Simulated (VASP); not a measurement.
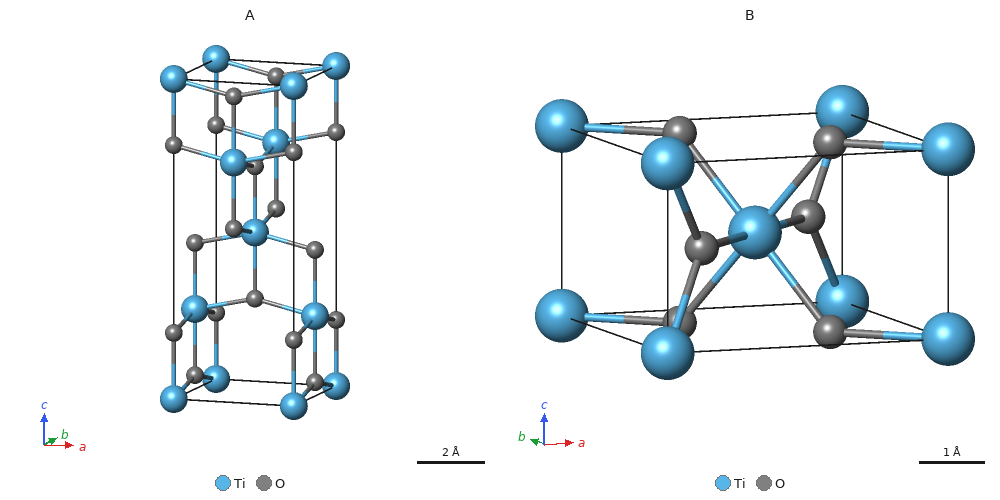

Two structures of TiO2, each relaxed (cell and atoms) at zero pressure; conventional cells in solid outline, small ones repeated, each panel with its own scale. Alike in all runs: VASP 6.6.1; functional PBE; VASP's PAW PBE potentials, release 64 (Ti_sv, O_h); cutoff 980 eV; occupations fermi-dirac, width 0.05 eV; no spin polarisation; no spin-orbit coupling.

### Name the structure in each panel.

A: anatase, I4₁/amd; B: rutile, P4₂/mnm.

### Rank them by energy, lowest first.

A, then B (+32 meV/atom), static energies at zero smearing.

### Could pressure favour another of these structures?

B is denser (10.7 against 11.7 Å³/atom), so pressure favours it. Setting PΔV equal to ΔE at fixed volumes gives a first estimate of 5 GPa for the crossing; compression of both forms, other phases and heat would move it.

### Collect the results in a table.

| panel | space group | E − E(lowest) (meV/atom) | volume (Å³/atom) | gap (eV) |
| --- | --- | --- | --- | --- |
| A | I4₁/amd | 0 | 11.7 | 2.10 |
| B | P4₂/mnm | 32 | 10.7 | 1.83 |

The starts are database entries or structure types tried for this composition, and the most stable form need not be among them. Approximate functionals can misorder forms that lie within a few tens of meV/atom, as they do the rutile and anatase forms of TiO₂. Gaps are the least found among the computed k-points; where the band edges lie elsewhere, the true gap is smaller, at times by an eV.

Caveat: semilocal functionals give gaps below the measured ones.

Timing: of two timed runs behind this (PBE cell relaxation; inputs of 6 atoms), the shorter took 10 min of wall time and the longer 61 min, on one MPI rank of AMD EPYC 7571 or Intel Xeon 6975P-C (Granite Rapids). Launch command: `mpirun -np 1 vasp_std > vasp.out`. The hosts were shared with other jobs, which can slow a run.
